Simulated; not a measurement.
Cell and atoms:

```cif
data_structure
_symmetry_space_group_name_H-M 'P 1'
_symmetry_Int_Tables_number 1
_cell_length_a 3.1441
_cell_length_b 3.1441
_cell_length_c 16.9328
_cell_angle_alpha 90.000
_cell_angle_beta 90.000
_cell_angle_gamma 120.000
_cell_volume 144.96
loop_
_atom_site_label
_atom_site_type_symbol
_atom_site_fract_x
_atom_site_fract_y
_atom_site_fract_z
_atom_site_occupancy
Na1 Na 0.66667 0.33333 0.83333 1
Nb1 Nb 0.00000 0.00000 0.00000 1
N1 N 0.00000 0.00000 0.73215 1
N2 N 0.33333 0.66667 0.93452 1
Na2 Na 0.33333 0.66667 0.16667 1
Nb2 Nb 0.66667 0.33333 0.33333 1
N3 N 0.66667 0.33333 0.06548 1
N4 N 0.00000 0.00000 0.26785 1
Na3 Na 0.00000 0.00000 0.50000 1
Nb3 Nb 0.33333 0.66667 0.66667 1
N5 N 0.33333 0.66667 0.39882 1
N6 N 0.66667 0.33333 0.60118 1
```

Q: What would you see if this were drawn?

A: The material is NaNbN$_{2}$. The structure has R-3m (No. 166) symmetry and a rhombohedral (trigonal R) lattice. Prototype: α-NaFeO₂ type. The cell has 12 atoms, namely 3 Na, 3 Nb, 6 N. The polyhedra are NbN6 octahedra; they share edges. Around each Na lie six N in a distorted octahedral arrangement at 2.50 Å. Each Nb has six N in a distorted octahedral arrangement at 2.13 Å. N is coordinated by three Na and three Nb in a distorted octahedral arrangement (2.50 Å to Na, 2.13 Å to Nb). Not all metal-metal contacts are counted. With all bonds counted the structure is a three-dimensional framework. Leaving out the bonds to Na, what remains is NbN2 layers parallel to (001).

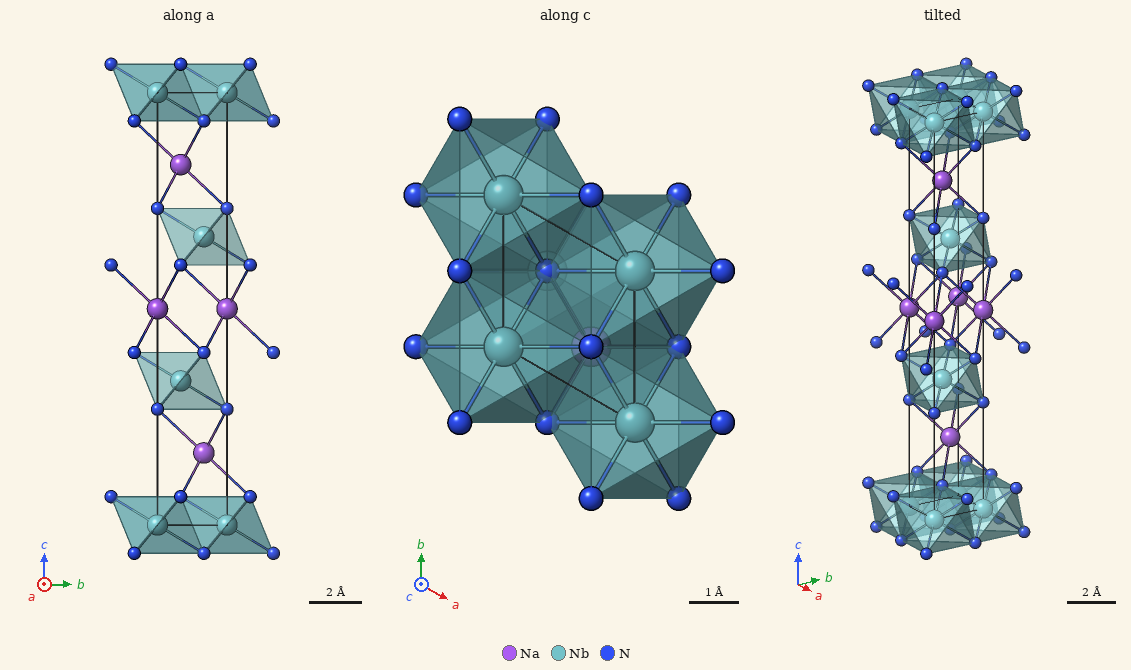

We look at a polyhedral model of the crystal along the a axis, along the c axis and slightly off an axis. The lines enclose the conventional unit cell; boundary atoms appear with their images. Some atoms of the next cells are drawn as well.

It goes back to a structure listed in the Materials Project. Earlier steps of the study may have refined or changed the cell and positions. It was run through an electronic-structure code as a DFT input.

At this level of theory the cell isn't at rest (stretched, at -4 GPa), so its distances can differ from those at equilibrium, the more so the softer the solid.

Timing: the run behind this (4 atoms in its input) took 64 s on one thread of Arm Neoverse V1. Command: `dft run input.yaml --threads 1 --pin off --max-ram 4096MiB --backend cpu --events-out ev --progress --plain --runs-dir out`. The host was shared, so the time is rough. The program was a development build.
